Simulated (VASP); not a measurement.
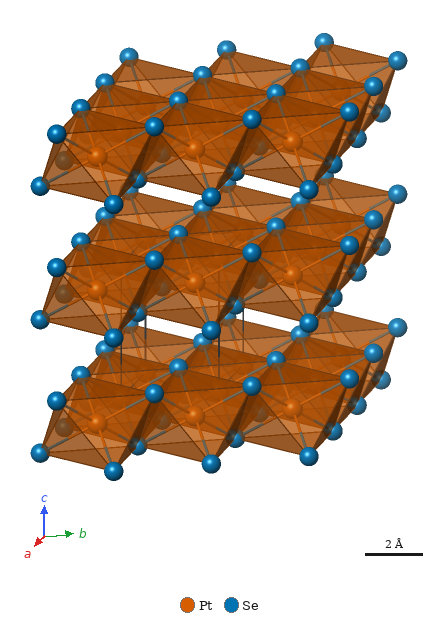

The structure (polyhedral view of the cell of the calculation, repeated 2 × 2 × 2, seen slightly off an axis; polyhedra are completed across the faces of the cell).

## PtSe$_{2}$: density-of-states run

PtSe$_{2}$ (3 atoms in the cell), computed with Kohn-Sham DFT of a periodic cell, RPBE with D4, DFT+U, VASP PAW PBE potentials, materialsproject, no spin polarisation (VASP 6.6.1).

The structure derives from an entry of the Crystallography Open Database. The geometry was changed: volume scaled by 0.92.

## INCAR
```
ENCUT = 520.000000
SIGMA = 0.005000
EDIFF = 1.00e-07
ALGO = Normal
GGA = RP
PREC = Accurate
ISIF = 2
ISMEAR = 1
LDAUPRINT = 1
LDAUTYPE = 1
LMAXMIX = 4
LORBIT = 11
MAXMIX = 10
NBANDS = 18
NELM = 60
IVDW = 13
LASPH = .TRUE.
LCHARG = .FALSE.
LWAVE = .FALSE.
LREAL = .FALSE.
LDAU = .TRUE.
LDAUL = 2 -1
LDAUU = 5.300 0.000
LDAUJ = 0.500 0.000
```

## KPOINTS
```
KPOINTS created by Atomic Simulation Environment
0
Gamma
8 8 5
0 0 0
```

## POSCAR
```
PtSe2
1.0
    3.6219207888      0.0000000000      0.0000000000
   -1.8109603944      3.1366754136      0.0000000000
    0.0000000000      0.0000000000      4.9232446383
Pt Se
1 2
Direct
    0.0000000000      0.0000000000      0.0000000000
    0.6666666667      0.3333333333      0.7500000000
    0.3333333333      0.6666666667      0.2500000000
```

Hardware: 1 thread of Intel Xeon (Emerald Rapids), 360 GiB of memory available, shared host.

Launched with:
```bash
python run.py
```

## OSZICAR
```
N       E                     dE             d eps       ncg     rms          rms(c)
DAV:   1     0.117768311284E+03    0.11777E+03   -0.10431E+04  1456   0.110E+03
DAV:   2    -0.451053756078E+01   -0.12228E+03   -0.11856E+03  1810   0.215E+02
DAV:   3    -0.927105388040E+01   -0.47605E+01   -0.47040E+01  1698   0.425E+01
DAV:   4    -0.930652020221E+01   -0.35466E-01   -0.35452E-01  1858   0.398E+00
DAV:   5    -0.930684261776E+01   -0.32242E-03   -0.32241E-03  1702   0.369E-01    0.200E+01
DAV:   6    -0.918160283942E+01    0.12524E+00   -0.10691E+00  1540   0.103E+01    0.103E+01
DAV:   7    -0.921029798288E+01   -0.28695E-01   -0.32518E-01  1502   0.526E+00    0.411E+00
DAV:   8    -0.920501798371E+01    0.52800E-02   -0.72178E-02  1564   0.302E+00    0.499E-01
DAV:   9    -0.920884376352E+01   -0.38258E-02   -0.17447E-02  1720   0.104E+00    0.307E-01
DAV:  10    -0.920940845661E+01   -0.56469E-03   -0.25086E-03  1592   0.380E-01    0.806E-02
DAV:  11    -0.920936614876E+01    0.42308E-04   -0.11526E-04  1736   0.777E-02    0.433E-02
DAV:  12    -0.920938878480E+01   -0.22636E-04   -0.57009E-05  1568   0.533E-02    0.627E-03
DAV:  13    -0.920938880154E+01   -0.16739E-07   -0.20830E-06  1834   0.117E-02    0.380E-03
DAV:  14    -0.920938963086E+01   -0.82932E-06   -0.64010E-07  1546   0.528E-03    0.179E-03
DAV:  15    -0.920938969554E+01   -0.64682E-07   -0.67551E-08  1466   0.226E-03
   1 F= -.12452757E+02 E0= -.12452754E+02  d E =-.110770E-04
```

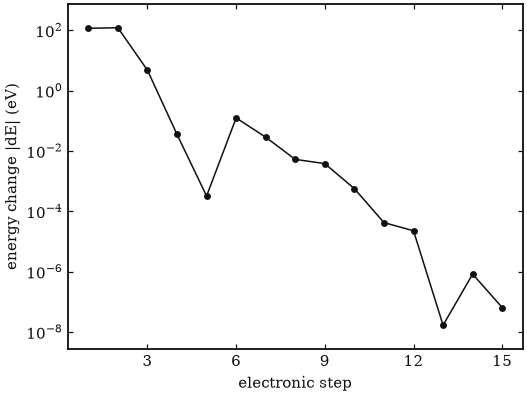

Convergence of the self-consistent field: energy change |dE| against the electronic step. It takes 15 electronic steps. The density is held fixed in the first few steps, and dE rises again when its update begins.

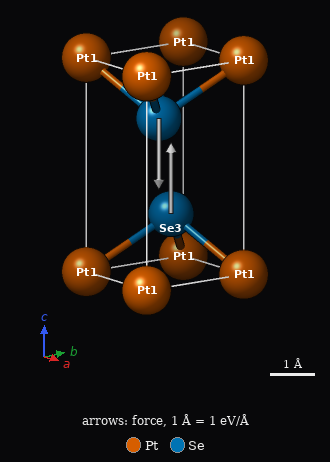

Forces on the atoms as white arrows (ball-and-stick view of the cell of the calculation, seen at an oblique angle; atoms are numbered from 1 in the order of the input). The largest act on Se2, Se3 (1.66 eV/Å). The geometry is not a stationary point of this energy.

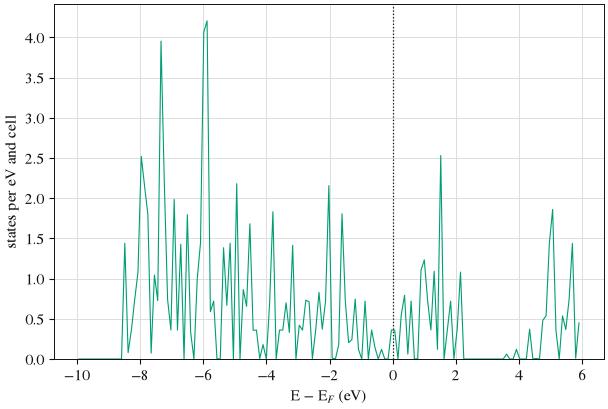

Density of states from the levels on the mesh of the run, whose fine structure reflects that mesh, with energies from the Fermi level of the run. At the top of the window the curve may fall because the computed bands end.

## Key numbers

- outcome: converged
- space group (tolerance 0.01 Å): P-3m1 (164)
- electrons treated: 22
- free energy: −12.4528 eV
- dispersion energy: −3.2434 eV
- Fermi energy of the self-consistent step: 7.715 eV
- gap on the k-point mesh: none (metallic)
- pressure: 10.75 GPa
- largest force (length of the vector): 1.658 eV/Å
- wall time: 28 s
- peak memory: 0.2 GiB

## Remarks

Settings noted for this run: MAXMIX set to 10; ISMEAR set to 1; SIGMA set to 0.005. Spin–orbit coupling is left out, which matters for Pt. The cell is under a pressure of 10.7 GPa at this level, so it is not at its volume of zero pressure.
